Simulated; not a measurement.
**Run report: Ge, single-point calculation**

System: Ge (4 atoms in the cell).
Method: DFT PBEsol, scalar-relativistic, plane waves, PAW, no spin polarisation.

The structure derives from a Materials Project entry. It belongs to a series of runs on one base structure; here: all atoms moved at random (sigma 0.15 A a component), cell strained at random (sigma 0.03). Figures and captions count atoms from 1; the log counts them from 0 in places.

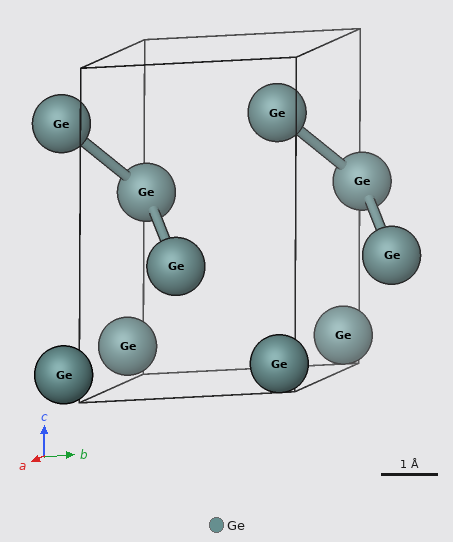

Fig. 1: The input geometry (ball-and-stick view of the cell of the calculation, seen slightly off an axis).

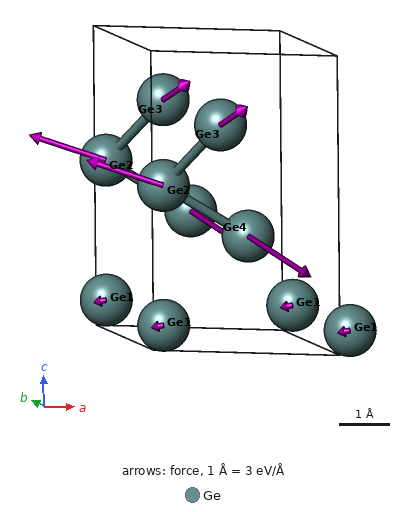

Fig. 2: Forces on the atoms as pink arrows (ball-and-stick view of the cell of the calculation, seen slightly off an axis; atoms are numbered from 1 in the order of the input). The largest act on Ge2 (4.93 eV/Å); Ge4 (4.83 eV/Å); Ge3 (2.92 eV/Å). The geometry is not a stationary point of this energy.

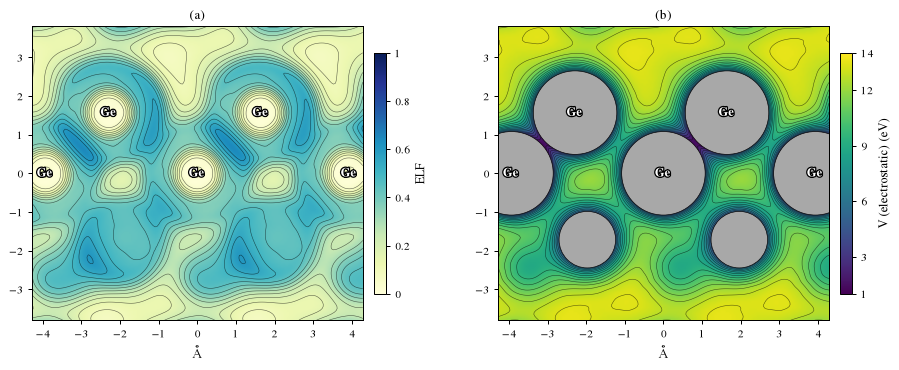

Fig. 3: (a) ELF; (b) electrostatic potential energy of an electron on the (101) plane of the conventional cell. Grey discs, where drawn, cover atomic cores. The section cuts through Ge sites. Ge–Ge (2.28 Å): the ELF peaks at about 0.65 between the atoms. Outside the cores the potential energy rises away from the atoms and is highest about 2.0 Å from the nearest atoms; outside the discs it spans about 12 eV, and its zero is arbitrary. Core electrons are frozen (PAW), so the fields are smoothed inside the atomic spheres.

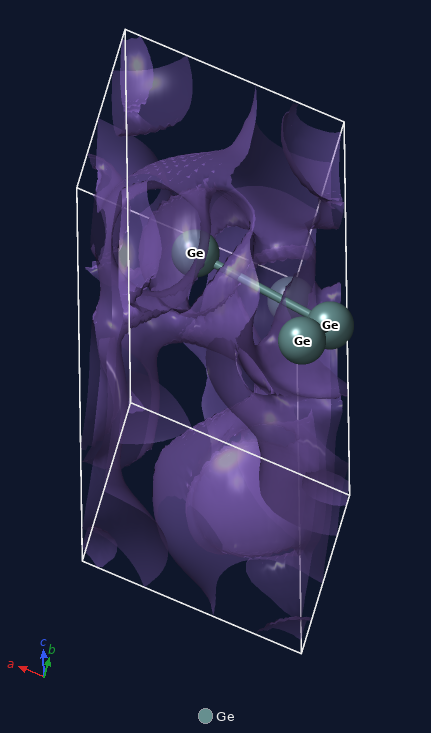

Fig. 4: Isosurface of the electron localisation function at 0.4 (purple), seen at an oblique angle. Only the valence region is drawn (cores and ρ < 0.01 e/Å³ removed). Sticks mark near contacts. The outline is the cell set on symmetry axes. The ELF exceeds this value in one network that runs through the whole crystal, counted in one cell of 4 atoms.  Values along the shortest contacts: Ge–Ge (2.15 Å): the ELF peaks at about 0.65 between the atoms. Ge–Ge (2.28 Å): the ELF peaks at about 0.65 between the atoms.

The input that produced these results follows, with the program's output.

**Input file**
```yaml
crystal:
  lattice:
    - [3.8128641972, 0.0204612105, -0.0296254663]
    - [-1.8887121706, 3.4489922378, 0.0598969488]
    - [-0.0487587856, 0.085680417, 6.0359165995]
  atoms:
    - { symbol: Ge, position: [0.0365432282, -0.0617761919, 0.0890493613] }
    - { symbol: Ge, position: [0.070661707, 0.0322466692, 0.5488927342] }
    - { symbol: Ge, position: [0.278026625, 0.6979327529, 0.7826956436] }
    - { symbol: Ge, position: [0.6147684398, 0.3315967698, 0.3639622608] }
basis:
  ecutwfc: 420
kpoints:
  mp_grid: { grid: [12, 12, 8] }
hamiltonian:
  xc: pbesol
scf:
  occupations: { method: gaussian, width: 0.15 }
output:
  forces: true
  stress: true
  eigenvalues: true
  write_density: true
  write_potential: true
  elf: true
  volumetric_format: npy
```

Run as:
```bash
dft run input.yaml --threads 2 --pin off --max-ram 5120MiB --backend cpu --events-out ev --progress --plain --runs-dir out
```

**The program's output**
```
Engine: dft, x86_64-unknown-linux-gnu
Pseudopotentials: kind: paw
Pseudopotential: Ge, paw, valence charge 14, recommended cutoff 420 eV (normal), Ge.paw
Functional definition: PBEsol
  exchange = pbesol_x
  correlation = pbesol_c
Crystal: 4 atoms, lattice volume = 79.589 Å³
Basis set: ecut = 420 eV, 1555 PW (Γ), exchange–correlation on 54×54×90 points (8 copies of the dense FFT grid, shifted against one another)
Bands: 34, of which v1, the nominal top of the filled ones, is band 28 counted from 1 (27 counted from 0)
Symmetry: 1 space group operations
Space group: P1 (ITA 1), of the structure as read, at distance tolerance 4.3e-5 Å
k-points: 580 of 1152 (time reversal used)
Non-local potential: Ge, projectors of the file, l = 0: 2, l = 1: 2, l = 2: 3, l = 3: 1
PAW form: soft (Blöchl's): semilocal exchange-correlation on the pseudo side does not see the compensation charge
PAW frozen core: Ge, regenerated for the run's functional, and the local potential with it (the file was generated under x = pbe(κ = 0.804, μ = 0.2195149727645171), c = pbe(β = 0.06672455060314922))
PAW one-centre angular grid: Ge, 590 points (default); XC on 64 Gauss nodes
Initial density: superposition of atomic densities (neutral atoms: chi_scale 0, normalization atom), corrected by the library's trained network
Initial wavefunctions: pseudopotential atomic-orbital guess
Functional: x = pbesol(κ = 0.804, μ = 0.12345679012345678), c = pbesol(β = 0.046)
SCF iter   1: F=—  HF=-17011.455532 eV  |F-HF|=—  |Δ(HF+E_count)|=         —  Δρ=2.70e-3  dr2=6.49e-3  ethr=1.77e-3  ⟨swp⟩=5.4  Hψ=71591  notcnv=0  defer=7
preconditioner: auto → Kerker (q_TF=auto, 2.573 Å⁻¹)  [metal: Δε(μ)=0.002 eV  Ē_g=22.405 eV  σ=0.150 eV  W_gap=0.01  n_scr=22 (ndim 8)  ℏωp=31.1 eV  f_vac=0.002  D(μ)=1.82/eV (n_scr^D=8)]
SCF iter   2: F=—  HF=-17011.454406 eV  |F-HF|=—  |Δ(HF+E_count)|=   1.13e-3  Δρ=1.36e-3  dr2=2.24e-3  ethr=1.16e-5  ⟨swp⟩=2.0  Hψ=39092  notcnv=0  defer=7
SCF iter   3: F=—  HF=-17011.454131 eV  |F-HF|=—  |Δ(HF+E_count)|=   2.75e-4  Δρ=7.03e-4  dr2=7.15e-4  ethr=4.01e-6  ⟨swp⟩=1.0  Hψ=19056  notcnv=0  defer=7
SCF iter   4: F=—  HF=-17011.453998 eV  |F-HF|=—  |Δ(HF+E_count)|=   1.33e-4  Δρ=1.70e-4  dr2=3.99e-5  ethr=1.28e-6  ⟨swp⟩=2.0  Hψ=22404  notcnv=0  defer=7
SCF iter   5: F=—  HF=-17011.453987 eV  |F-HF|=—  |Δ(HF+E_count)|=   1.14e-5  Δρ=4.56e-5  dr2=3.26e-6  ethr=7.12e-8  ⟨swp⟩=2.1  Hψ=24751  notcnv=0  defer=7
SCF iter   6: F=—  HF=-17011.453986 eV  |F-HF|=—  |Δ(HF+E_count)|=   4.81e-7  Δρ=2.68e-5  dr2=6.26e-7  ethr=5.82e-9  ⟨swp⟩=2.0  Hψ=35323  notcnv=0  defer=7
SCF iter   7: F=—  HF=-17011.453986 eV  |F-HF|=—  |Δ(HF+E_count)|=   2.47e-7  Δρ=9.70e-6  dr2=1.34e-7  ethr=1.12e-9  ⟨swp⟩=2.0  Hψ=35317  notcnv=0  defer=7
SCF iter   8: F=-17011.453986 eV  HF=-17011.453986 eV  |F-HF|=2.81e-9  |Δ(HF+E_count)|=   3.77e-9  Δρ=2.93e-6  dr2=1.18e-8  ethr=1.79e-10  ⟨swp⟩=10.2  Hψ=117843  notcnv=0
SCF 1 converged in 8 iterations: F = -17011.453986 eV  dr2 = 1.18e-8
  greatest PAW one-centre occupation: 0.998 electrons in one spin orbital (limit 2), on the Ge atom at site 1 (counted from 0), in its partial waves of l = 2
SCF converged after 8 iterations
Free energy (F): -17011.453986 eV
Harris-Foulkes:  -17011.453986 eV  (|F-HF|=2.81e-9)
Internal energy: -17011.433464 eV  (E = F + TS)
E sigma→0 (E₀):  -17011.443725 eV
Entropy (-TS):   -0.020522 eV (-5.131 meV/atom)
Fermi energy:    10.017811 eV
--- Per-component energies (eV) ---
  E_band       = -516.382690
  E_kinetic    = 448.475530
  E_local      = -9305.505990  (includes V_loc(G=0)·N_el)
  E_nonlocal   = 1673.700895
  E_hartree    = 4082.253970
  E_xc         = -302.436347
  E_vxc        = -261.855550  (∫ρ·V_xc dr)
  E_paw        = -7907.040680  (= ΣΔE_a)
  E_vpaw       = -1235.707908  (= ΣTr[D̂ρ^β])
  E_aug_tail   = 0.001223  (compensation charges beyond the density's cutoff)
  E_ewald      = -5704.553810
  E_core_change = 3.671745  (= ΣΔE_core)
  E_smearing   = -0.020522  (= −TS)
  E_closure    = -0.000000  (closes the sum)
  Σ components = -17011.453986   (vs F -17011.453986, Δ=0.00e0)
--- Forces (eV/Å), atoms counted from 1 ---
  atom   1  Ge    -0.82298295     0.00665220    -0.18016074
  atom   2  Ge    -4.68013564    -0.39710154     1.49850423
  atom   3  Ge     2.02422460    -1.60380150     1.36918721
  atom   4  Ge     3.47890093     1.99424031    -2.68752856
  max |Σ_I F_I| component: 1.05e-5 eV/Å
--- Stress (GPa, compression-positive) ---
       10.840665       3.402661      -4.589557
        3.402661       5.850686      -5.112111
       -4.589557      -5.112112      13.169277
  P = ⅓ Tr σ = 9.9535 GPa (99.535 kbar)
--- Band table (eV; the first three rows and the last of 580) ---
  k-point 0: bands = ["-15.1695", "-14.9609", "-14.9455", "-14.9138", "-14.8303", "-14.7707", "-14.7523", "-14.6956", "-14.6790", "-14.6434", "-14.6413", "-14.6102", "-14.6040", "-14.5867", "-14.5442", "-14.5334", "-14.5178", "-14.5136", "-14.4921", "-14.4110", "-3.6016", "0.6978", "1.0232", "8.0217", "8.4206", "9.0164", "10.5095", "10.7489", "11.5049", "11.6493", "12.7004", "12.9008", "13.5180", "14.5530"]
  k-point 1: bands = ["-15.1695", "-14.9613", "-14.9446", "-14.9135", "-14.8290", "-14.7703", "-14.7518", "-14.6972", "-14.6797", "-14.6467", "-14.6385", "-14.6100", "-14.6047", "-14.5864", "-14.5463", "-14.5349", "-14.5179", "-14.5116", "-14.4897", "-14.4113", "-3.5579", "-0.0296", "1.8772", "8.0017", "8.3606", "9.0167", "10.2255", "10.7603", "11.4491", "11.5728", "12.4818", "12.8081", "13.6297", "14.6880"]
  k-point 2: bands = ["-15.1696", "-14.9624", "-14.9425", "-14.9129", "-14.8256", "-14.7698", "-14.7506", "-14.7007", "-14.6817", "-14.6521", "-14.6358", "-14.6112", "-14.6028", "-14.5852", "-14.5525", "-14.5367", "-14.5191", "-14.5077", "-14.4841", "-14.4121", "-3.4377", "-0.7456", "2.9773", "7.6762", "8.2517", "9.0155", "9.8272", "10.7657", "11.2931", "11.5216", "12.0472", "12.5270", "13.8246", "14.8006"]
  k-point 579: bands = ["-15.1522", "-14.9382", "-14.9209", "-14.9019", "-14.8072", "-14.7804", "-14.7511", "-14.7003", "-14.6792", "-14.6464", "-14.6258", "-14.6074", "-14.5995", "-14.5897", "-14.5583", "-14.5442", "-14.5357", "-14.5095", "-14.5000", "-14.4501", "-1.2893", "0.6003", "1.6835", "3.4208", "6.3210", "6.9266", "8.3646", "8.6085", "9.5290", "10.3973", "11.9417", "13.2311", "15.0198", "16.0884"]
```

**Results in brief**

- outcome: converged
- space group (tolerance 0.01 Å): P1 (1)
- electrons treated: 56
- free energy: −17011.4540 eV
- Fermi energy: 10.018 eV
- gap on the k-point mesh: none (metallic)
- pressure: 9.95 GPa
- largest force (length of the vector): 4.930 eV/Å
- hardware: 2 threads of Intel Xeon (Sapphire Rapids), 32 GiB of memory available, shared host
- wall time: 49 s (CPU time 98 s)
- peak memory: 1.3 GiB
